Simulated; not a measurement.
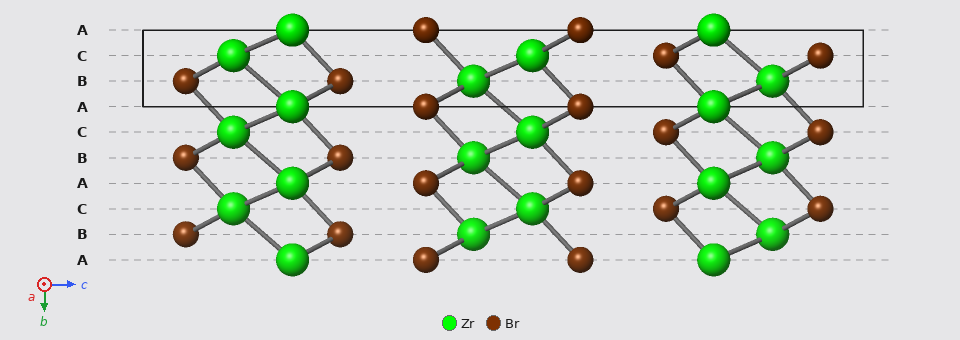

The picture looks along a close-packed row of the hexagonal mesh; c points to the right. The dashed lines mark the three columns A (0, 0), B (1/3, 2/3) and C (2/3, 1/3). The sequence starts with the first layer at or above the cell's origin.

ZrBr. Coordinates: coordinates from a relaxation at fixed volume with DFT PBE+D3(BJ), scalar-relativistic, plane waves, PAW.

Q: List the layers of one repeat.

A: Br(B) – Zr(C) – Zr(A) – Br(B) – Br(A) – Zr(B) – Zr(C) – Br(A) – Br(C) – Zr(A) – Zr(B) – Br(C) (twelve layers in 28.55 Å).

Heights of the layers:

```
layer  atoms (column)  height (Å)  to next (Å)
    1           Br(B)        1.70         1.89
    2           Zr(C)        3.59         2.34
    3           Zr(A)        5.93         1.89
    4           Br(B)        7.82         3.40
    5           Br(A)       11.22         1.89
    6           Zr(B)       13.11         2.34
    7           Zr(C)       15.44         1.89
    8           Br(A)       17.34         3.40
    9           Br(C)       20.73         1.89
   10           Zr(A)       22.62         2.34
   11           Zr(B)       24.96         1.89
   12           Br(C)       26.85         3.40
```

Timing: the PBE+D3(BJ) fixed-volume relaxation behind this (4 atoms in its input) needed 2.1 min on one thread (processor not recorded). Command: `dft run input.yaml --threads 1 --pin off --max-ram 2560MiB --backend cpu --events-out ev --progress --plain --runs-dir out`. The program was a development build.
